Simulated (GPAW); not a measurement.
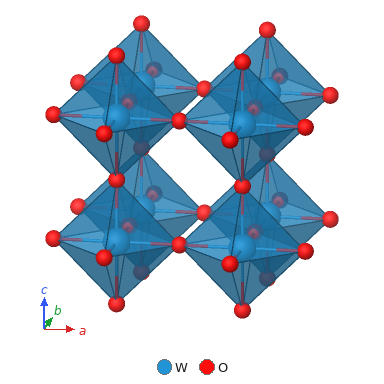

System: WO₃, space group Pm-3m (No. 221). The picture shows the conventional cell.

Structure:
```
CELL_PARAMETERS angstrom
3.80620 0.00000 0.00000
0.00000 3.80620 0.00000
0.00000 0.00000 3.80620
ATOMIC_POSITIONS crystal
W 0.00000 0.00000 0.00000
O 0.50000 0.00000 0.00000
O 0.00000 0.50000 0.00000
O 0.00000 0.00000 0.50000
```

Method: PAW DFT in plane waves, on a grid or in atomic orbitals, no spin polarisation; energies at scaled volumes of the given cell, shape and fractions fixed, counted from the fit's minimum, third-order Birch-Murnaghan fit (GPAW 26.7.0). Level: PBEsol.

```tsv
setting	value
k mesh	7×7×7
occupations	Fermi–Dirac
smearing width	0.05 eV
potentials	PAW data sets made by gpaw setup for the functional
wave cutoff	800 eV
program settings	basis pw
```

Describe the result: the energy and pressure against volume. The volume takes the values 12.96, 13.23, 13.51, 13.79, 14.06, 14.34, 14.61 Å³/atom.

A third-order Birch–Murnaghan fit gives V0 = 13.69 Å³/atom, B0 = 246 GPa and B′ = 4.4. The energy is 33.21 meV/atom at volume 12.96 Å³/atom and 42.20 meV/atom at 14.61 Å³/atom; the lowest computed point is at volume 13.79 Å³/atom (0.47 meV/atom), and no other minimum shows. The pressure falls from 15.08 GPa at volume 12.96 Å³/atom to −13.93 GPa at 14.61 Å³/atom, and changes sign near 13.69 Å³/atom.

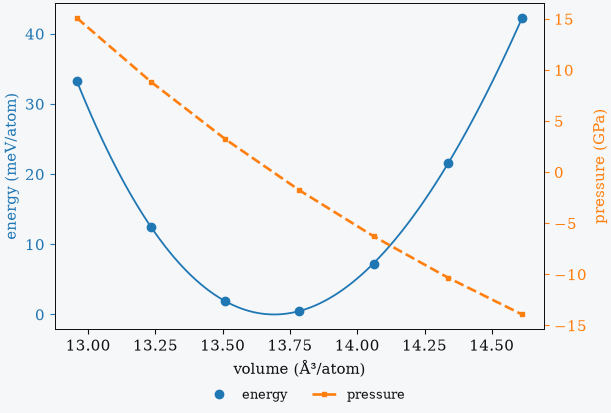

Run time: a run of the PBEsol equation of state behind this (4 atoms in its input) took 2 min on one thread of Intel Xeon 6975P-C (Granite Rapids). The host was shared with other jobs.
